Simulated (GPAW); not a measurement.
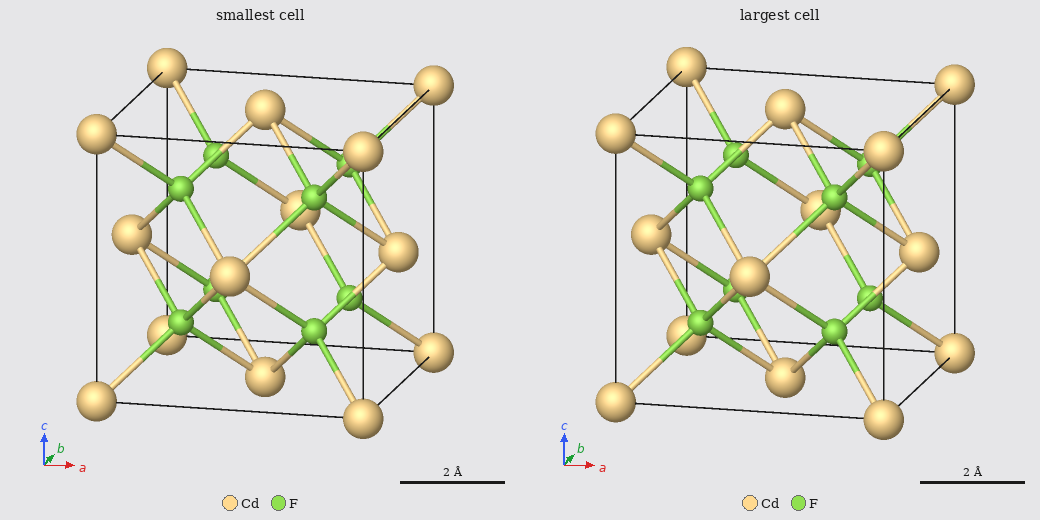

CdF₂, fluorite (CaF₂ type), space group Fm-3m (No. 225), relaxed (cell and atoms, zero pressure) with five choices of dispersion term on top of PBEsol; the smallest and the largest of the relaxed conventional cells are drawn to one scale (sticks follow a distance rule). The start was a structure as deposited in the Crystallography Open Database.

Alike in all runs: GPAW 26.7.0; functional PBEsol; potentials PAW data sets generated in the run's folder for this functional; cutoff 800 eV; k mesh 9 × 9 × 9 on the run's cell of 3 atoms; occupations fermi-dirac, width 0.05 eV; no spin polarisation; no spin-orbit coupling.

| level | volume (Å³/atom) | a (Å) | gap (eV) |
| --- | --- | --- | --- |
| D3(BJ) | 12.58 | 5.324 | 3.05 |
| D4 | 12.64 | 5.333 | 3.04 |
| D3(BJ)-ATM | ? | ? | ? |
| none | 12.78 | 5.353 | 3.00 |
| D3 | 12.67 | 5.337 | 3.03 |

### What does D3(BJ)-ATM give?

Volume 12.61 Å³/atom; a 5.329 Å; gap 3.04 eV. That is between D3(BJ) and D4 in volume.

### Order the levels by the relaxed volume, smallest first.

D3(BJ) (12.58 Å³/atom), D3(BJ)-ATM (12.61 Å³/atom), D4 (12.64 Å³/atom), D3 (12.67 Å³/atom), none (12.78 Å³/atom). Rows within a few tenths of a per cent can't be told apart.

Gaps are the least found on the k-mesh, which misses some points of high symmetry; where the band edges lie there, the true gap is smaller, at times by an eV.

Caveat: later steps reuse the first step's grids; semilocal functionals give gaps below the measured ones.

Time and hardware: 5 timed runs behind this (inputs of 3 atoms) needed 40 to 83 s of wall time each (median 46 s), on one thread of Intel Xeon 6975P-C (Granite Rapids). For example: PBEsol cell relaxation, 40 s; PBEsol+D3 cell relaxation, 43 s; PBEsol+D3(BJ) cell relaxation, 46 s; PBEsol+D4 cell relaxation, 83 s. This isn't a like-for-like benchmark. The hosts were shared with other jobs.
